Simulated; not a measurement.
## Electronic structure of Mo in real space

```
Mo
1.0
     3.14683    0.00000    0.00000
     0.00000    3.14683    0.00000
     0.00000    0.00000    3.14683
Mo
2
Direct
  0.00000 0.00000 0.00000
  0.50000 0.50000 0.50000
```

Space group Im-3m; computed pressure about 9 GPa in this cell; spin-polarised.

The calculation used DFT, PBE, PAW with the program's default frozen-core files, scalar-relativistic.

Core electrons are frozen (PAW), and the valence fields are smoothed inside the atomic spheres.

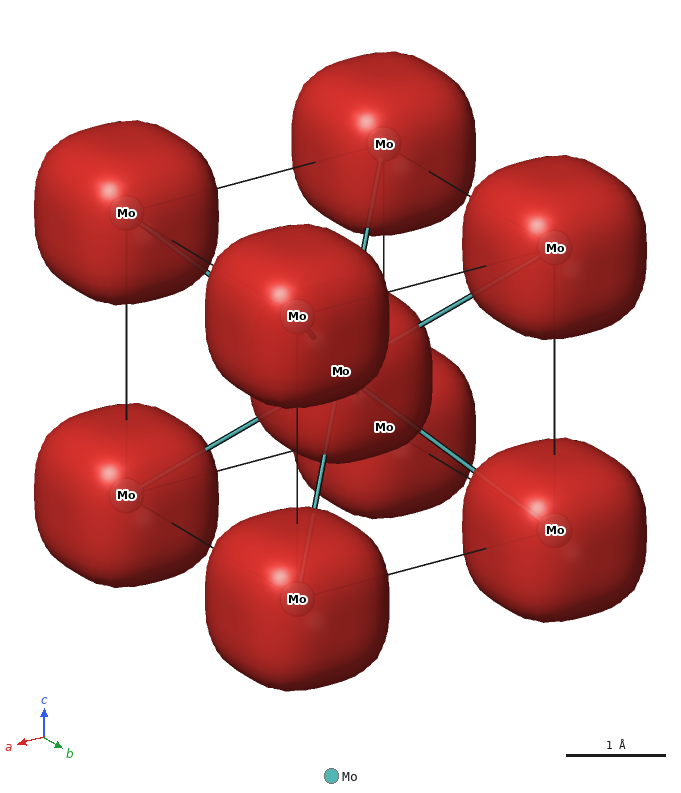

Figure 1. Isosurfaces of the spin density at +0.08 (red) and −0.08 e/Å³ (blue), seen at an oblique angle. Sticks mark near contacts.

Question: Which atoms carry the moments, and with what signs?

Answer: The largest spin moments sit on Mo: +0.7 μB (×2) in one cell of 2 atoms: parallel main moments, as the calculation's own cell holds one site of this kind. The cell of the calculation (1 atoms) carries 1.0 μB of net spin moment. Only one sign reaches the isovalue.

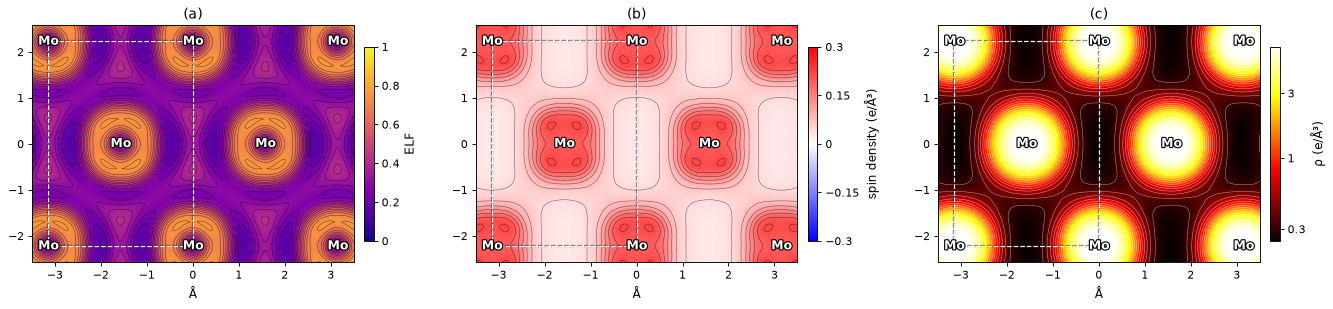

Figure 2. (a) electron localisation function; (b) spin density (up minus down); (c) valence pseudo-density on the (11̄0) plane of the conventional cell.

Question: What do the fields say about this system?

Answer:
- The section cuts through Mo sites.
- Mo–Mo (2.73 Å): ρ at the midpoint is about 0.37 e/Å³; the ELF is about 0.30 at the midpoint: no shared electron pair shows on this line.
- Between the atoms the lowest density in this plane is 0.25 e/Å³.
- The features right at Mo lie inside the PAW spheres, where the map follows smoothed inner orbitals and isn't to be read closely.

Question: Does the calculation give a band gap?

Answer: It is gapless in this calculation (a metal or semimetal).

The run behind this took 3.8 s of wall time on one thread of Intel Xeon Platinum 8488C (Sapphire Rapids), with a peak memory of 0.36 GiB. The command was `dft run input.yaml --threads 1 --pin off --max-ram 3072MiB --backend cpu --events-out ev --progress --plain --runs-dir out`. The host was shared with other jobs. The program was a development build.
